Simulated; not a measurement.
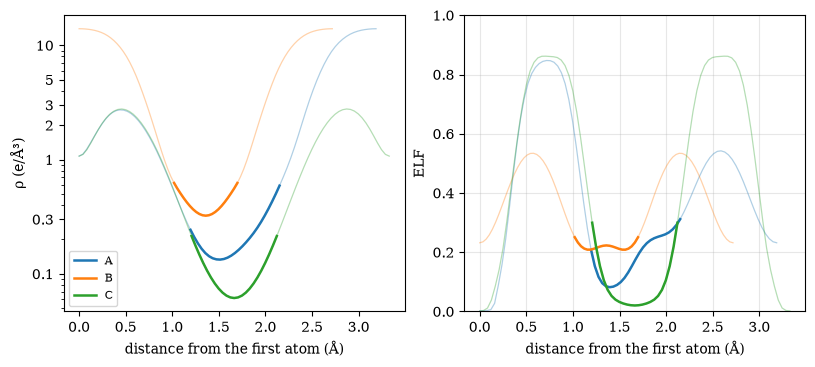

*SrPd2. Valence pseudo-density and ELF along straight lines between neighbouring atoms. Thin, pale parts lie inside the atomic spheres.*

Space group Fd-3m; changed on purpose from its base cell (volume × 0.91); computed pressure about 10 GPa in this cell.

Computed with an electronic-structure code, DFT PBE, scalar-relativistic, plane waves, PAW.

Core electrons are frozen (PAW), and the valence fields are smoothed inside the atomic spheres.

> Which curve belongs to which contact (Pd–Pd, Sr–Pd and Sr–Sr)? The first atom named is at distance zero.

Curve A: Sr–Pd (3.19 Å): ρ is about 0.14 e/Å³ halfway; the ELF is about 0.15 at the midpoint: no shared electron pair shows on this line. Curve B: Pd–Pd (2.72 Å): the density is about 0.32 e/Å³ at the midpoint; the ELF is about 0.20 at the midpoint (no localised pair shows between them). Curve C: Sr–Sr (3.33 Å): ρ is about 0.06 e/Å³ halfway; the ELF is about 0 at the midpoint (no shared electron pair shows on this line).

The PBE single point behind this (6 atoms in its input) needed 14 s on one thread of Arm Neoverse V1, with a peak memory of 0.42 GiB. Command: `dft run input.yaml --threads 1 --pin off --max-ram 2560MiB --backend cpu --events-out ev --progress --plain --runs-dir out`. The host was shared, and the program was a development build.
